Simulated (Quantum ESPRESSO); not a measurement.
# GeS: 7 runs along one coordinate

System: GeS (8 atoms in the cell).
Method: Kohn-Sham DFT of a periodic cell, PBE, SSSP 1.3 efficiency PBE, no spin polarisation (Quantum ESPRESSO 7.5).

The 7 runs differ only in the geometry, by an even scaling of the cell at fixed fractional positions. The structure derives from an entry of the Crystallography Open Database.

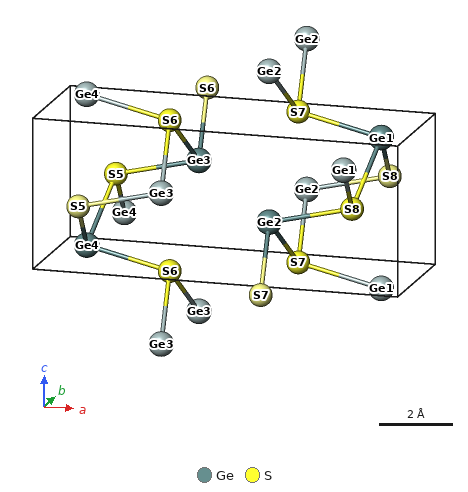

Figure 1. The structure of run 4 (ball-and-stick view of the cell of the calculation, seen slightly off an axis; neighbours outside the cell are drawn fainter; atoms are numbered from 1 in the order of the input). An atom can appear more than once, as a periodic image.

## Input of run 4
```
&CONTROL
  calculation = 'scf'
  prefix = 'pwscf'
  outdir = './tmp'
  pseudo_dir = './pseudo'
  tstress = .true.
  disk_io = 'nowf'
/
&SYSTEM
  ibrav = 0
  nat = 8
  ntyp = 2
  ecutwfc = 55
  ecutrho = 440
  nbnd = 52
  occupations = 'smearing'
  smearing = 'fd'
  degauss = 0.00367493
/
&ELECTRONS
  conv_thr = 1.6d-09
  electron_maxstep = 120
  mixing_beta = 0.5
/
ATOMIC_SPECIES
Ge    72.6300 ge_pbe_v1.4.uspp.F.UPF
S     32.0600 s_pbe_v1.4.uspp.F.UPF
CELL_PARAMETERS angstrom
  10.4810000000    0.0000000000    0.0000000000
   0.0000000000    3.6460000000    0.0000000000
   0.0000000000    0.0000000000    4.2990000000
ATOMIC_POSITIONS crystal
Ge     0.8779000000    0.7500000000    0.8723000000
Ge     0.6221000000    0.2500000000    0.3723000000
Ge     0.3779000000    0.7500000000    0.6277000000
Ge     0.1221000000    0.2500000000    0.1277000000
S      0.1505000000    0.7500000000    0.4977000000
S      0.3495000000    0.2500000000    0.9977000000
S      0.6505000000    0.7500000000    0.0023000000
S      0.8495000000    0.2500000000    0.5023000000
K_POINTS automatic
3 7 6 0 0 0
```

Command:
```bash
OMP_NUM_THREADS=1 mpirun -n 2 pw.x -nk 2 -in pw.in > pw.out
```

Run 6 differs from it as follows:
```diff
-  10.4810000000    0.0000000000    0.0000000000
-   0.0000000000    3.6460000000    0.0000000000
-   0.0000000000    0.0000000000    4.2990000000
+  10.6189237114    0.0000000000    0.0000000000
+   0.0000000000    3.6939791863    0.0000000000
+   0.0000000000    0.0000000000    4.3555722770
```

## Results, with one run withheld

| run | volume per atom (Å³) | free energy per atom, from the lowest run given (meV) | pressure (GPa) | gap on the mesh (eV) |
| --- | --- | --- | --- | --- |
| 1 | 19.303 | 40.49 | 7.20 | 0.97 |
| 2 | 19.714 | 24.33 | 5.44 | 1.03 |
| 3 | 20.124 | 12.46 | 3.85 | 1.08 |
| 4 | 20.535 | 4.47 | 2.41 | 1.13 |
| 5 | 20.946 | 0.00 | 1.11 | 1.17 |
| 6 | 21.357 | ? | ? | ? |
| 7 | 21.767 | 0.32 | −1.15 | 1.24 |

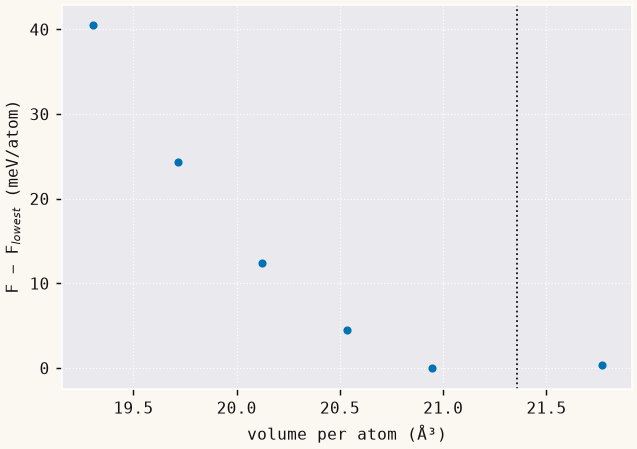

Figure 2. Free energy per atom of the runs given; the dotted line marks run 6.

Fit the runs given and predict run 6.

A cubic polynomial in V^(−2/3) (the Birch–Murnaghan form), fitted to the 6 runs given, misses them by at most 0.01 meV per atom. With x = V^(−2/3) − 0.13407 Å⁻², it reads F = 7.2286 + 4222.6 x + 5.2358e+05 x² + 1.2759e+05 x³ (meV per atom). At run 6 it gives −1.29 meV per atom, and the run itself gives −1.28. The slope of the fit gives a pressure −dF/dV of −0.08 GPa there, and the run prints −0.08 GPa. The fit has its minimum at 21.327 Å³ per atom, where V d²F/dV² gives 58.9 GPa. Cell shape and fractional positions are held, so this is the stiffness under even scaling; the relaxed bulk modulus wasn't computed and can be far lower in a crystal of layers, chains or molecules like this one. The gap on the mesh goes, without turning, from 0.97 eV in run 1 to 1.24 eV in run 7; run 6 has 1.21 eV. These are gaps of this functional on this mesh, which can miss the band edges; they aren't the measured gap.

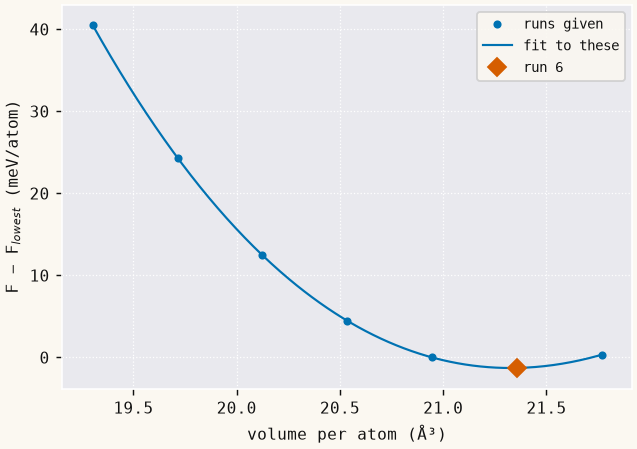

Figure 3. The fit and the withheld run.

## Some lines of the output (run 6)
```
[...]
     number of k points=    32  Fermi-Dirac smearing, width (Ry)=  0.0037
     total energy              =    -951.08906122 Ry
     total energy              =    -951.14192105 Ry
     total energy              =    -951.15110251 Ry
     total energy              =    -951.15145085 Ry
     total energy              =    -951.15150446 Ry
     total energy              =    -951.15151196 Ry
     total energy              =    -951.15151263 Ry
     total energy              =    -951.15151268 Ry
     the Fermi energy is     7.5550 ev
!    total energy              =    -951.15151269 Ry
     The total energy is F=E-TS. E is the sum of the following terms:
     Computing stress (Cartesian axis) and pressure
          total   stress  (Ry/bohr**3)                   (kbar)     P=       -0.78
```

Run times: 7 timed runs behind this (PBE single point; inputs of 8 atoms) took 96 s to 2.2 min of wall time each (median 1.9 min), on 2 MPI ranks of Intel Xeon 6975P-C (Granite Rapids). The hosts were shared, so the times are rough.
